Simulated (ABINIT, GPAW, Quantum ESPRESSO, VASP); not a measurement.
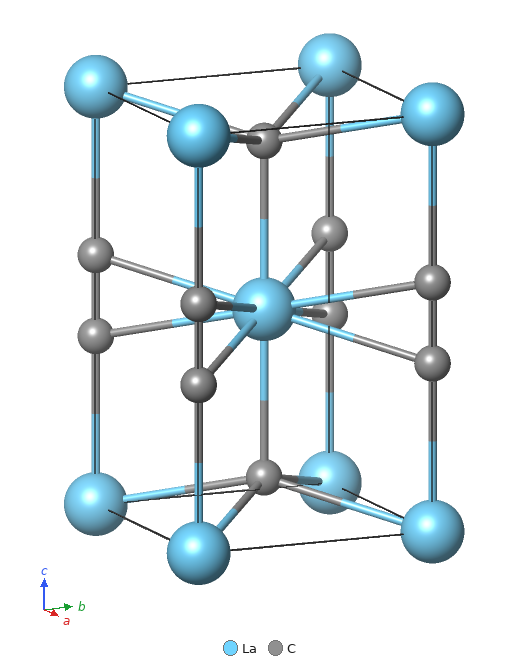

LaC2, space group I4/mmm (No. 139), a = 3.934 Å, b = 3.934 Å, c = 6.572 Å, α = 90.00°, β = 90.00°, γ = 90.00° (16.95 Å³/atom). Shown here is a ball-and-stick view of the crystal, taken slightly off an axis. Lines trace the edges of the conventional unit cell. The cell is a structure as deposited in the Crystallography Open Database.

The cell was scaled uniformly, at fixed shape and fractional positions, in four programs or potential sets. Alike in all runs: functional PBE; k mesh 10 × 10 × 10 on the run's cell of 3 atoms; occupations fermi-dirac, width 0.05 eV; no spin polarisation; no spin-orbit coupling.

Energies from ABINIT (JTH PAW PBE v2.0):

| volume (Å³/atom) | E − E(lowest point) (meV/atom) |
| --- | --- |
| 15.935 | 47.73 |
| 16.274 | 26.31 |
| 16.613 | 11.67 |
| 16.952 | 3.10 |
| 17.291 | 0.00 |
| 17.630 | 1.69 |
| 17.969 | 8.06 |

> Fit a third-order Birch-Murnaghan equation of state to these points.

V0 = 17.33 Å³/atom, B0 = 118 GPa and B0′ = 4.2. V0 lies 2.2 % above the volume of the cell as given.

The same fit in all programs:

| program | V0 (Å³/atom) | B0 (GPa) | B0′ |
| --- | --- | --- | --- |
| ABINIT (JTH PAW PBE v2.0) | 17.33 | 118 | 4.2 |
| Quantum ESPRESSO (SSSP 1.3 efficiency) | ? | ? | ? |
| GPAW (PAW data 1.2.1) | 17.29 | 119 | 4.1 |
| VASP (PBE potentials, release 64 La, C) | 17.27 | 119 | 4.1 |

> Estimate the row of Quantum ESPRESSO (SSSP 1.3 efficiency).

V0 = 17.30 Å³/atom, B0 = 119 GPa and B0′ = 4.1. The other rows span 17.27 to 17.33 Å³/atom and 118 to 119 GPa.

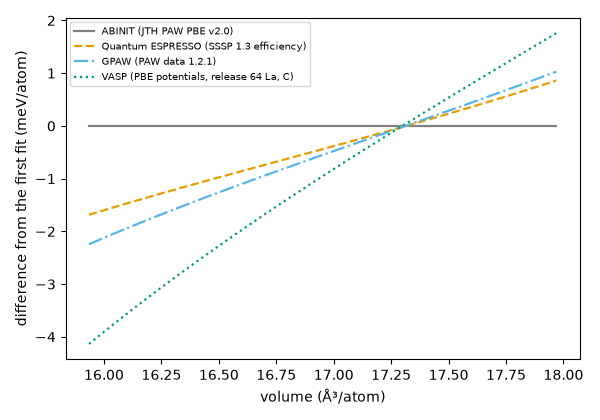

Each fitted curve, counted from its own minimum, less that of ABINIT (JTH PAW PBE v2.0). With one functional throughout, the spread comes from potentials, basis sets and numerical settings; B0′ is uncertain by a few tenths over so narrow a range.

Notes on single rows: ABINIT (JTH PAW PBE v2.0): the atomic spheres overlap; GPAW (PAW data 1.2.1): one-centre terms of the f shell are cut off.

Caveat: the cell was scaled at fixed shape and fractional positions, which overstates the stiffness of a crystal with free parameters, most of all of layers and chains.

Wall-clock times with 3 atoms in the input: PBE equation of state in Quantum ESPRESSO, 20 min on one thread. The times give a sense of scale. The hosts were shared with other jobs. The version of Quantum ESPRESSO was 7.5.
